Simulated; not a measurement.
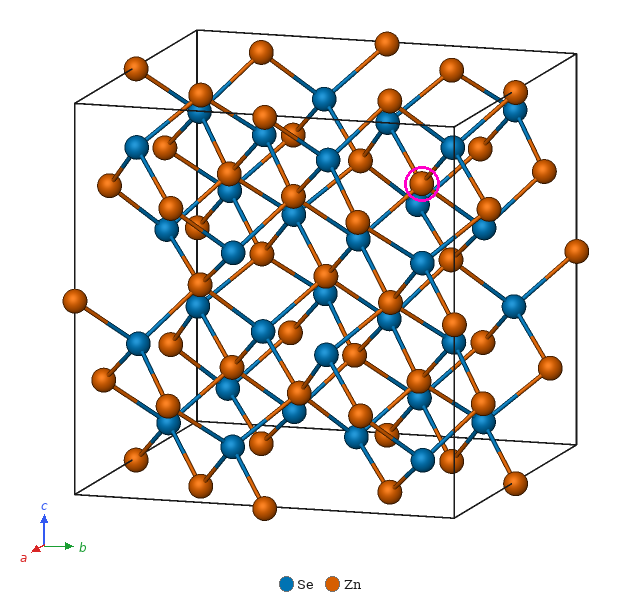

The crystal in a ball-and-stick representation, seen slightly off an axis. Atoms at the boundary of the drawn cell (a repeat of the simulation cell) (the box) are drawn once for each face, edge or corner they touch.

Size of the cell: a = 11.40 Å, b = 11.40 Å, c = 11.40 Å, α = 90.00°, β = 90.00°, γ = 90.00°.

The composition is Zn$_{7}$Se$_{8}$.

Question: What kind of network do the bonds form?

Answer: The bonds build a three-dimensional framework.

Question: One atom is circled. What is it, and what surrounds it?

Answer: It is a zinc atom, bonded to four Se in a tetrahedral arrangement at about 2.5 Å.

Starting structure: a structure listed in the Materials Project, repeated into a supercell with a point defect put in. The atoms were relaxed in a fixed cell with DFT HSE06, scalar-relativistic, plane waves, PAW.

Time and hardware: the HSE06 relaxation behind this (15 atoms in its input) took 11 min (wall time) on 8 threads of Intel Xeon 6975P-C (Granite Rapids), with a peak memory of 7.3 GiB. The host was shared with other jobs. The program was a development build.
